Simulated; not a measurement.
# SrMg2Sb2: a line through an energy map

Aim: follow the energy of SrMg2Sb2 (P-3m1, No. 164; 5 atoms in the cell) along one coordinate, volume per atom at fixed shape, with the other held at shift of Sb4 along [0 0 1] = 0.167 Å.

Program: an electronic-structure code. Level of theory: DFT PBE, scalar-relativistic, plane waves, PAW. These are calculated values, not measurements.

16 further runs of the same task are left out: 16 set aside as unsound or not needed.

## (1) Starting point

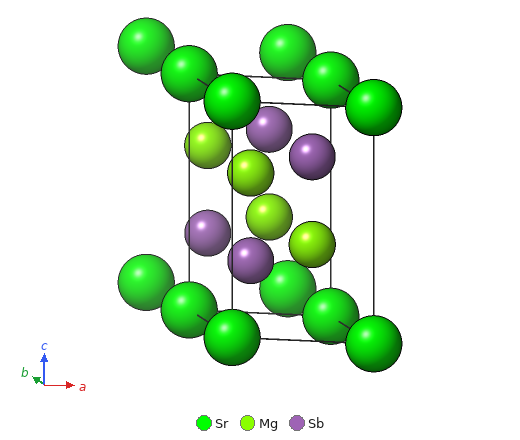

The starting structure, seen slightly off an axis (strontium green, magnesium green, antimony purple). 1×2×1 cells are drawn. Atoms on the faces are drawn again on the opposite ones.

As a file:

```
Sr Mg Sb
1.0
     4.74669    0.00000    0.00000
    -2.37334    4.11075    0.00000
     0.00000    0.00000    7.87854
Sr Mg Sb
1 2 2
Direct
  0.00000 0.00000 0.00000
  0.33333 0.66667 0.62752
  0.66667 0.33333 0.37248
  0.33333 0.66667 0.25626
  0.66667 0.33333 0.74374
```

This cell was relaxed beforehand with the same method: volume 30.75 Å³/atom, gap on the mesh 1.04 eV.

## (2) What is varied

Atoms count from 1 in the order of the input.

The energy is mapped over a free internal coordinate and the cell.

The axes are (1) shift of Sb4 along [0 0 1], its symmetry partners moved as symmetry demands (measured in the relaxed cell): 7 values from −0.250 Å; (2) volume per atom at fixed shape: 7 values from 26.44 to 35.05 Å³.

Nothing else is relaxed (all other coordinates fixed). Energies count from the relaxed crystal. Points are written as (first, second).

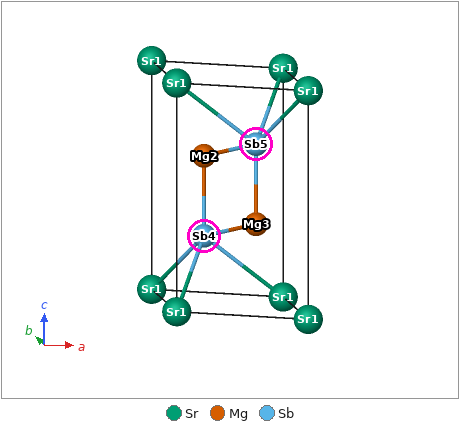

The geometry at (0.167 Å, 26.44 Å³). Rings mark the moved atoms.

## (3) Grid point (0.167 Å, 26.44 Å³)

input.yaml

```yaml
crystal:
  lattice:
    - [4.5139207413, 0.0, 0.0]
    - [-2.2569603706, 3.9091700326, 0.0]
    - [0.0, 0.0, 7.49220049]
  atoms:
    - { symbol: Sr, position: [0.0, 0.0, 0.0] }
    - { symbol: Mg, position: [0.3333333333, 0.6666666667, 0.6275168591] }
    - { symbol: Mg, position: [0.6666666667, 0.3333333333, 0.3724831409] }
    - { symbol: Sb, position: [0.3333333333, 0.6666666667, 0.2774227573] }
    - { symbol: Sb, position: [0.6666666667, 0.3333333333, 0.7225772427] }
basis:
  ecutwfc: 520.0
kpoints:
  mp_grid: { grid: [9, 9, 4] }
hamiltonian:
  xc: pbe
scf:
  occupations: { method: gaussian, width: 0.05 }
output:
  forces: true
  stress: true
  eigenvalues: true
```

Command:

```bash
$ dft run input.yaml --threads 1 --pin off --max-ram 2048MiB --backend cpu --events-out ev --progress --plain --runs-dir out
```

Log, cut to the lines that bear on the results:

```text
Warning: RAYON_NUM_THREADS=1 ignored (pool sized by the plan → 1); use --threads N
[...]
Pseudopotentials: kind: paw
Pseudopotential: Sr, paw, valence charge 10, recommended cutoff 420 eV (normal), Sr.paw
Pseudopotential: Mg, paw, valence charge 10, recommended cutoff 420 eV (normal), Mg.paw
Pseudopotential: Sb, paw, valence charge 15, recommended cutoff 420 eV (normal), Sb.paw
Functional definition: PBE
[...]
Crystal: 5 atoms, lattice volume = 132.205 Å³
Basis set: ecut = 520 eV, 3573 PW (Γ), exchange–correlation on 72×72×120 points (8 copies of the dense FFT grid, shifted against one another)
Bands: 36, of which v1, the nominal top of the filled ones, is band 30 counted from 1 (29 counted from 0)
Symmetry: 12 space group operations
Space group: P-3m1 (ITA 164), of the structure as read, at distance tolerance 5.1e-5 Å
k-points: 43 of 324
[...]
SCF iter   1: F=—  HF=-20363.795850 eV  |F-HF|=—  |Δ(HF+E_count)|=         —  Δρ=1.36e-3  dr2=3.92e-3  ethr=1.77e-3  ⟨swp⟩=9.2  Hψ=7962  notcnv=0  defer=2
[...]
SCF iter   8: F=-20363.794453 eV  HF=-20363.794453 eV  |F-HF|=8.73e-8  |Δ(HF+E_count)|=   5.80e-8  Δρ=5.15e-6  dr2=9.66e-8  ethr=1.67e-10  ⟨swp⟩=7.0  Hψ=7346  notcnv=0
[...]
SCF converged after 8 iterations
Free energy (F): -20363.794453 eV
[...]
E sigma→0 (E₀):  -20363.794453 eV
Fermi energy:    8.700636 eV
[...]
--- Forces (eV/Å), atoms counted from 1 ---
  atom   1  Sr     0.00000000    -0.00000000     0.00000000
  atom   2  Mg    -0.00000000    -0.00000000     0.60278224
  atom   3  Mg     0.00000000     0.00000000    -0.60278224
  atom   4  Sb    -0.00000000    -0.00000000    -1.96285834
  atom   5  Sb     0.00000000     0.00000000     1.96285834
[...]
--- Stress (GPa, compression-positive) ---
        8.716931       0.000000       0.000000
        0.000000       8.716931       0.000000
        0.000000       0.000000      11.775798
  P = ⅓ Tr σ = 9.7366 GPa (97.366 kbar)
--- Band table (eV; the first three rows and the last of 43) ---
[...]
```

Run time: 7.1 s. Hardware: 1 thread of Intel Xeon 6975P-C (Granite Rapids), shared host; peak memory 0.59 GiB.

That is 169 meV/atom from the zero.

## (4) Variant: xc rpbe, ecutwfc left out

input.yaml, as its differences from that of step 3:

```diff
@@ -11,4 +11,2 @@
     - { symbol: Sb, position: [0.6666666667, 0.3333333333, 0.7225772427] }
-basis:
-  ecutwfc: 520.0
 kpoints:
@@ -16,3 +14,3 @@
 hamiltonian:
-  xc: pbe
+  xc: rpbe
 scf:
@@ -21,3 +19,3 @@
   forces: true
+  eigenvalues: true
   stress: true
-  eigenvalues: true
```

Command:

```bash
$ dft run input.yaml --threads 1 --pin off --max-ram 2048MiB --backend cpu --events-out ev --progress --plain --runs-dir out
```

Log, cut to the lines that bear on the results:

```text
Warning: RAYON_NUM_THREADS=1 ignored (pool sized by the plan → 1); use --threads N
[...]
[... 4 set-up lines as earlier in the session ...]
Functional definition: RPBE
[...]
Crystal: 5 atoms, lattice volume = 132.205 Å³
Basis set: ecut = 420 eV, 2575 PW (Γ), exchange–correlation on 64×64×108 points (8 copies of the dense FFT grid, shifted against one another)
Bands: 36, of which v1, the nominal top of the filled ones, is band 30 counted from 1 (29 counted from 0)
[... 2 set-up lines as earlier in the session ...]
k-points: 43 of 324
[...]
SCF iter   1: F=—  HF=-20393.363445 eV  |F-HF|=—  |Δ(HF+E_count)|=         —  Δρ=2.46e-3  dr2=4.31e-3  ethr=1.77e-3  ⟨swp⟩=9.0  Hψ=7894  notcnv=0
[...]
SCF iter   7: F=-20393.362069 eV  HF=-20393.362069 eV  |F-HF|=1.01e-7  |Δ(HF+E_count)|=   4.79e-7  Δρ=4.68e-6  dr2=4.79e-8  ethr=1.67e-10  ⟨swp⟩=9.2  Hψ=7601  notcnv=0
[...]
SCF converged after 7 iterations
Free energy (F): -20393.362069 eV
[...]
E sigma→0 (E₀):  -20393.362069 eV
Fermi energy:    8.828248 eV
[...]
--- Forces (eV/Å), atoms counted from 1 ---
  atom   1  Sr    -0.00000000    -0.00000000     0.00000000
  atom   2  Mg    -0.00000000    -0.00000000     0.62153441
  atom   3  Mg     0.00000000     0.00000000    -0.62153441
  atom   4  Sb    -0.00000000    -0.00000000    -2.01760920
  atom   5  Sb     0.00000000     0.00000000     2.01760920
[...]
--- Stress (GPa, compression-positive) ---
       10.410523       0.000000       0.000000
        0.000000      10.410523       0.000000
        0.000000       0.000000      13.557654
  P = ⅓ Tr σ = 11.4596 GPa (114.596 kbar)
--- Band table (eV; the first three rows and the last of 43) ---
[...]
```

Wall time 5.5 s (1 thread of Intel Xeon 6975P-C (Granite Rapids), shared host); peak memory 0.53 GiB.

| run | ending | energy change | pressure (GPa) | gap (eV) | force (eV/Å) | cycles | time |
| --- | --- | --- | --- | --- | --- | --- | --- |
| step 3 | converged | - | 9.7 | 0.77 | 1.96 | 8 | 7.1 s |
| variant | converged | not comparable | 11.5 | 0.82 | 2.02 | 7 | 5.5 s |

After a change of functional the difference of the totals has no physical meaning; the pressure goes from 9.7 to 11.5 GPa, the gap on the mesh goes from 0.77 to 0.82 eV and the largest force goes from 1.96 to 2.02 eV/Å. The cutoff changed too.

## (5) The run at (0.167 Å, 27.88 Å³)

input.yaml, as its differences from that of step 3:

```diff
@@ -2,5 +2,5 @@
   lattice:
-    - [4.5139207413, 0.0, 0.0]
-    - [-2.2569603706, 3.9091700326, 0.0]
-    - [0.0, 0.0, 7.49220049]
+    - [4.5941459606, 0.0, 0.0]
+    - [-2.2970729803, 3.9786471105, 0.0]
+    - [0.0, 0.0, 7.6253582173]
   atoms:
```

Command:

```bash
$ dft run input.yaml --threads 1 --pin off --max-ram 2048MiB --backend cpu --events-out ev --progress --plain --runs-dir out
```

Log, cut to the lines that bear on the results:

```text
[...]
SCF converged after 8 iterations
Free energy (F): -20364.146641 eV
[...]
E sigma→0 (E₀):  -20364.146641 eV
Fermi energy:    8.132184 eV
[...]
--- Forces (eV/Å), atoms counted from 1 ---
  atom   1  Sr     0.00000000     0.00000000     0.00000000
  atom   2  Mg     0.00000000     0.00000000     0.48525748
  atom   3  Mg     0.00000000    -0.00000000    -0.48525748
  atom   4  Sb    -0.00000000     0.00000000    -1.65365744
  atom   5  Sb     0.00000000    -0.00000000     1.65365744
[...]
--- Stress (GPa, compression-positive) ---
        5.256881       0.000000      -0.000000
        0.000000       5.256881      -0.000000
       -0.000000       0.000000       7.900375
  P = ⅓ Tr σ = 6.1380 GPa (61.380 kbar)
--- Band table (eV; the first three rows and the last of 43) ---
[...]
```

Wall time 7.3 s (1 thread of Intel Xeon 6975P-C (Granite Rapids), shared host); peak memory 0.59 GiB.

That is 98 meV/atom from the zero.

## (6) Grid point (0.167 Å, 29.31 Å³)

input.yaml, as its differences from that of step 5:

```diff
@@ -2,5 +2,5 @@
   lattice:
-    - [4.5941459606, 0.0, 0.0]
-    - [-2.2970729803, 3.9786471105, 0.0]
-    - [0.0, 0.0, 7.6253582173]
+    - [4.6716630976, 0.0, 0.0]
+    - [-2.3358315488, 4.0457789204, 0.0]
+    - [0.0, 0.0, 7.7540210728]
   atoms:
```

Command:

```bash
$ dft run input.yaml --threads 1 --pin off --max-ram 2048MiB --backend cpu --events-out ev --progress --plain --runs-dir out
```

Log, cut to the lines that bear on the results:

```text
[...]
SCF converged after 8 iterations
Free energy (F): -20364.355682 eV
[...]
E sigma→0 (E₀):  -20364.355682 eV
Fermi energy:    7.617556 eV
[...]
--- Forces (eV/Å), atoms counted from 1 ---
  atom   1  Sr    -0.00000000     0.00000000     0.00000000
  atom   2  Mg     0.00000000    -0.00000000     0.38500125
  atom   3  Mg     0.00000000     0.00000000    -0.38500125
  atom   4  Sb    -0.00000000    -0.00000000    -1.38893164
  atom   5  Sb     0.00000000     0.00000000     1.38893164
[...]
--- Stress (GPa, compression-positive) ---
        2.547107       0.000000       0.000000
        0.000000       2.547107      -0.000000
        0.000000       0.000000       4.836039
  P = ⅓ Tr σ = 3.3101 GPa (33.101 kbar)
--- Band table (eV; the first three rows and the last of 43) ---
[...]
```

Run time: 7.3 s. Hardware: 1 thread of Intel Xeon 6975P-C (Granite Rapids), shared host; peak memory 0.6 GiB.

Energy on the map's scale: 57 meV/atom.

## (7) Grid point (0.167 Å, 30.75 Å³)

input.yaml, as its differences from that of step 6:

```diff
@@ -2,5 +2,5 @@
   lattice:
-    - [4.6716630976, 0.0, 0.0]
-    - [-2.3358315488, 4.0457789204, 0.0]
-    - [0.0, 0.0, 7.7540210728]
+    - [4.7466856148, 0.0, 0.0]
+    - [-2.3733428074, 4.1107503262, 0.0]
+    - [0.0, 0.0, 7.8785433612]
   atoms:
```

Command:

```bash
$ dft run input.yaml --threads 1 --pin off --max-ram 2048MiB --backend cpu --events-out ev --progress --plain --runs-dir out
```

Log, cut to the lines that bear on the results:

```text
Warning: RAYON_NUM_THREADS=1 ignored (pool sized by the plan → 1); use --threads N
[...]
[... 5 set-up lines as earlier in the session ...]
[...]
Crystal: 5 atoms, lattice volume = 153.730 Å³
Basis set: ecut = 520 eV, 4139 PW (Γ), exchange–correlation on 72×72×120 points (8 copies of the dense FFT grid, shifted against one another)
Bands: 36, of which v1, the nominal top of the filled ones, is band 30 counted from 1 (29 counted from 0)
[... 1 set-up line as earlier in the session ...]
Space group: P-3m1 (ITA 164), of the structure as read, at distance tolerance 5.4e-5 Å
k-points: 43 of 324
[...]
SCF iter   1: F=—  HF=-20364.453632 eV  |F-HF|=—  |Δ(HF+E_count)|=         —  Δρ=1.57e-3  dr2=7.03e-3  ethr=1.77e-3  ⟨swp⟩=9.2  Hψ=7999  notcnv=0
[...]
SCF iter   8: F=-20364.451999 eV  HF=-20364.451999 eV  |F-HF|=4.56e-9  |Δ(HF+E_count)|=   4.02e-8  Δρ=1.51e-6  dr2=5.90e-9  ethr=1.67e-10  ⟨swp⟩=9.2  Hψ=6848  notcnv=0
[...]
SCF converged after 8 iterations
Free energy (F): -20364.451999 eV
[...]
E sigma→0 (E₀):  -20364.451999 eV
Fermi energy:    7.149188 eV
[...]
--- Forces (eV/Å), atoms counted from 1 ---
  atom   1  Sr     0.00000000     0.00000000     0.00000000
  atom   2  Mg     0.00000000    -0.00000000     0.29903644
  atom   3  Mg    -0.00000000     0.00000000    -0.29903644
  atom   4  Sb     0.00000000    -0.00000000    -1.16121003
  atom   5  Sb    -0.00000000     0.00000000     1.16121003
[...]
--- Stress (GPa, compression-positive) ---
        0.417526       0.000000       0.000000
       -0.000000       0.417526       0.000000
        0.000000       0.000000       2.402265
  P = ⅓ Tr σ = 1.0791 GPa (10.791 kbar)
--- Band table (eV; the first three rows and the last of 43) ---
[...]
```

Wall time 7.9 s (1 thread of Intel Xeon 6975P-C (Granite Rapids), shared host); peak memory 0.62 GiB.

On the map this point reads 37 meV/atom.

## (8) The run at (0.167 Å, 33.62 Å³)

input.yaml, as its differences from that of step 7:

```diff
@@ -2,5 +2,5 @@
   lattice:
-    - [4.7466856148, 0.0, 0.0]
-    - [-2.3733428074, 4.1107503262, 0.0]
-    - [0.0, 0.0, 7.8785433612]
+    - [4.8900126445, 0.0, 0.0]
+    - [-2.4450063222, 4.234875175, 0.0]
+    - [0.0, 0.0, 8.1164374014]
   atoms:
```

Command:

```bash
$ dft run input.yaml --threads 1 --pin off --max-ram 2048MiB --backend cpu --events-out ev --progress --plain --runs-dir out
```

Log, cut to the lines that bear on the results:

```text
Warning: RAYON_NUM_THREADS=1 ignored (pool sized by the plan → 1); use --threads N
[...]
[... 5 set-up lines as earlier in the session ...]
[...]
Crystal: 5 atoms, lattice volume = 168.080 Å³
Basis set: ecut = 520 eV, 4501 PW (Γ), exchange–correlation on 80×80×128 points (8 copies of the dense FFT grid, shifted against one another)
Bands: 36, of which v1, the nominal top of the filled ones, is band 30 counted from 1 (29 counted from 0)
[... 1 set-up line as earlier in the session ...]
Space group: P-3m1 (ITA 164), of the structure as read, at distance tolerance 5.5e-5 Å
k-points: 43 of 324
[...]
SCF iter   1: F=—  HF=-20364.396686 eV  |F-HF|=—  |Δ(HF+E_count)|=         —  Δρ=1.31e-3  dr2=5.14e-3  ethr=1.77e-3  ⟨swp⟩=9.5  Hψ=8071  notcnv=0
[...]
SCF iter   8: F=-20364.396079 eV  HF=-20364.396079 eV  |F-HF|=1.66e-8  |Δ(HF+E_count)|=   3.43e-8  Δρ=2.44e-6  dr2=2.65e-8  ethr=1.67e-10  ⟨swp⟩=8.8  Hψ=7068  notcnv=0
[...]
SCF converged after 8 iterations
Free energy (F): -20364.396079 eV
[...]
E sigma→0 (E₀):  -20364.396079 eV
Fermi energy:    6.327148 eV
[...]
--- Forces (eV/Å), atoms counted from 1 ---
  atom   1  Sr     0.00000000    -0.00000000     0.00000000
  atom   2  Mg     0.00000000     0.00000000     0.16096099
  atom   3  Mg    -0.00000000    -0.00000000    -0.16096099
  atom   4  Sb     0.00000000     0.00000000    -0.79394810
  atom   5  Sb    -0.00000000    -0.00000000     0.79394810
[...]
--- Stress (GPa, compression-positive) ---
       -2.580804       0.000000       0.000000
        0.000000      -2.580804      -0.000000
        0.000000      -0.000000      -1.085784
  P = ⅓ Tr σ = -2.0825 GPa (-20.825 kbar)
--- Band table (eV; the first three rows and the last of 43) ---
[...]
```

Wall time 8.3 s (1 thread of Intel Xeon 6975P-C (Granite Rapids), shared host); peak memory 0.65 GiB.

That is 48 meV/atom from the zero.

## (9) The run at (0.167 Å, 35.05 Å³)

input.yaml, as its differences from that of step 8:

```diff
@@ -2,5 +2,5 @@
   lattice:
-    - [4.8900126445, 0.0, 0.0]
-    - [-2.4450063222, 4.234875175, 0.0]
-    - [0.0, 0.0, 8.1164374014]
+    - [4.9585798494, 0.0, 0.0]
+    - [-2.4792899247, 4.2942561163, 0.0]
+    - [0.0, 0.0, 8.2302451698]
   atoms:
@@ -23 +23,5 @@
   eigenvalues: true
+  write_density: true
+  write_potential: true
+  elf: true
+  volumetric_format: npy
```

Command:

```bash
$ dft run input.yaml --threads 1 --pin off --max-ram 2048MiB --backend cpu --events-out ev --progress --plain --runs-dir out
```

Log, cut to the lines that bear on the results:

```text
[...]
SCF converged after 8 iterations
Free energy (F): -20364.277203 eV
[...]
E sigma→0 (E₀):  -20364.277203 eV
Fermi energy:    5.964266 eV
[...]
--- Forces (eV/Å), atoms counted from 1 ---
  atom   1  Sr    -0.00000000     0.00000000     0.00000000
  atom   2  Mg     0.00000000    -0.00000000     0.10557600
  atom   3  Mg    -0.00000000     0.00000000    -0.10557600
  atom   4  Sb    -0.00000000    -0.00000000    -0.64569468
  atom   5  Sb     0.00000000     0.00000000     0.64569468
[...]
--- Stress (GPa, compression-positive) ---
       -3.619392       0.000000      -0.000000
        0.000000      -3.619392      -0.000000
       -0.000000       0.000000      -2.322218
  P = ⅓ Tr σ = -3.1870 GPa (-31.870 kbar)
--- Band table (eV; the first three rows and the last of 43) ---
[...]
```

Wall time 11 s (1 thread of Intel Xeon 6975P-C (Granite Rapids), shared host); peak memory 0.64 GiB.

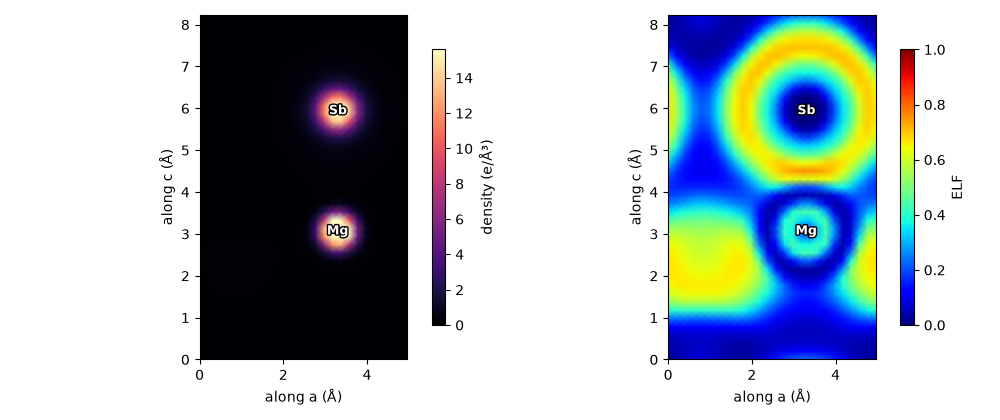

Density (left) and ELF (right) in a lattice plane of the grid's cell (edges 4.96 and 8.23 Å, at 0.333 of the third edge), which holds Mg and Sb. Only atoms in the plane are labelled; the density scale stops at 15.61 e/Å³. Both are smooth fields of the valence electrons: close to the nuclei they are not physical.

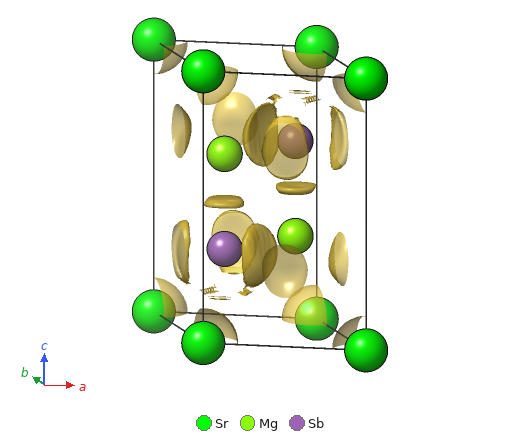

Surface of ELF = 0.71, drawn in one cell.

The highest ELF values outside the cores: 0.77 on the Mg–Sb line, 1.4 Å from Mg; 0.77 between the atoms, 1.6 Å from Mg; 0.75 on the Sb–Mg line, 1.4 Å from Sb.

Energy on the map's scale: 72 meV/atom.

## (10) The line in numbers

```
volume per atom at fixed shape (Å³)  step  energy (meV/atom)  slope (meV/atom per Å³)  pressure (GPa)  band gap on the k-mesh (eV)  largest force on an atom (eV/Å)
                              26.44     3                169                      −61             9.7                         0.77                             1.96
                              27.88     5                 98                      −38             6.1                         0.84                             1.65
                              29.31     6                 57                      −21             3.3                         0.90                             1.39
                              30.75     7                 37                       −7             1.1                         0.94                             1.16
                              32.18     –                 36                        4            −0.7                         0.98                             0.96
                              33.62     8                 48                       13            −2.1                         1.02                             0.79
                              35.05     9                 72                       20            −3.2                         1.04                             0.65
```

Energies count from the relaxed crystal. Rows without a step come from runs not printed here or follow by symmetry. Slopes come from the forces (and the stress, where the cell changes), not from differences of energies.

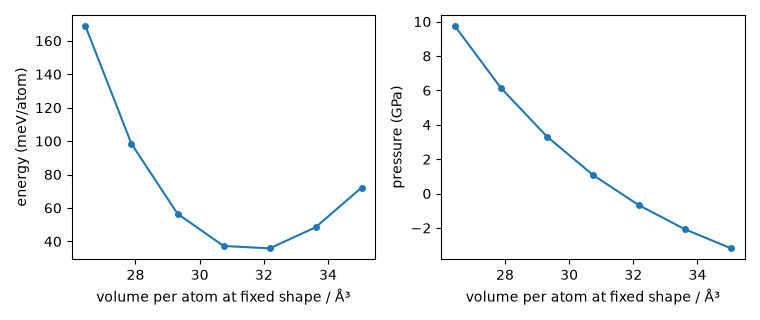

Energy and pressure along the line.

| run | outcome |
| --- | --- |
| step 4, run with xc rpbe, ecutwfc left out (against step 3) | converged; the pressure goes from 9.7 to 11.5 GPa; the gap on the mesh goes from 0.77 to 0.82 eV |

The lowest point of the line is at 32.18 Å³, 36 meV/atom from the zero. A fit to energies and slopes at the lowest point and its two neighbours puts the minimum at 31.585 Å³, with a curvature of about 7.5 meV/atom per (Å³)². V·d²E/dV² there is about 38 GPa, a bulk modulus under this line's constraint. The highest point computed, at 26.44 Å³, lies 133 meV/atom above the lowest. This is one cut through a surface in two coordinates; the map's lowest point lies off it. These runs have no spin-orbit coupling; with Sb it would split and shift bands.

These are semilocal Kohn-Sham gaps, which aren't the measured quantity. Such gaps usually fall short of the measured ones; spin-orbit coupling, left out here, narrows gaps with Sb, so the two errors partly cancel.
